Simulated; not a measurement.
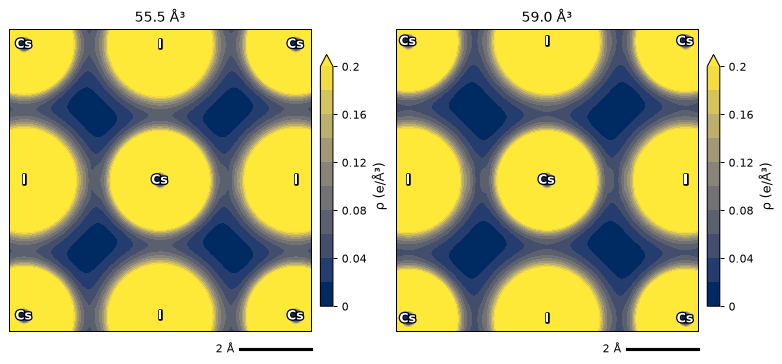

CsI. The valence electron density of cells scaled evenly to different volumes (given per atom above each panel), on the (101̄) plane of each (indices in the axes of the cell below), at one length scale and on one colour scale.

A structure from a database of computed crystals, not necessarily the ambient phase.

All numbers below come from an electronic-structure code, DFT r2SCAN, scalar-relativistic, plane waves, PAW.

Core electrons are frozen (PAW), and the valence fields are smoothed inside the atomic spheres.

The largest cell:

```
Cs I
1.0
     5.51436    0.00000    0.00000
     0.00000    7.78832    0.00000
     0.00000    0.00000    5.49820
Cs I
2 2
Cartesian
  0.0000 0.0000 1.3732
  2.7572 3.8942 4.1250
  0.0000 3.8942 1.3757
  2.7572 0.0000 4.1226
```

| volume (Å³/atom) | Cs–I contact in the plane (Å) | ρ at its midpoint (e/Å³) | pressure (GPa) | gap on the mesh (eV) | 
| --- | --- | --- | --- | --- |
| 55.49 | 3.814 | 0.069 | 0.7 | 4.61 | 
| 57.26 | 3.854 | ? | ? | ? | 
| 59.03 | 3.894 | 0.060 | 0.0 | 4.47 | 

**What values belong in the row with question marks?**

Over the known rows ln ρ falls by 1.75 per Å of Cs–I distance (the line through the two), which gives 0.064 e/Å³ at 3.854 Å; the calculation gives 0.064 e/Å³. For the pressure, a straight line in volume between the neighbouring rows gives 0.4 GPa; the calculation gives 0.3. For the gap on the mesh, a straight line in volume between the neighbouring rows gives 4.54 eV; the calculation gives 4.54.

Wall time of the runs with 4 atoms in the input: r2SCAN fixed-volume relaxation (2 runs), 59 to 61 s each; r2SCAN single point, 2.7 min. They ran on one thread of Arm Neoverse V1. Launch command: `dft run input.yaml --threads 1 --pin off --max-ram 2560MiB --backend cpu --events-out ev --progress --plain --runs-dir out`. The times give a sense of scale, and aren't a controlled comparison. The hosts were shared, so the times are rough. The program was a development build.
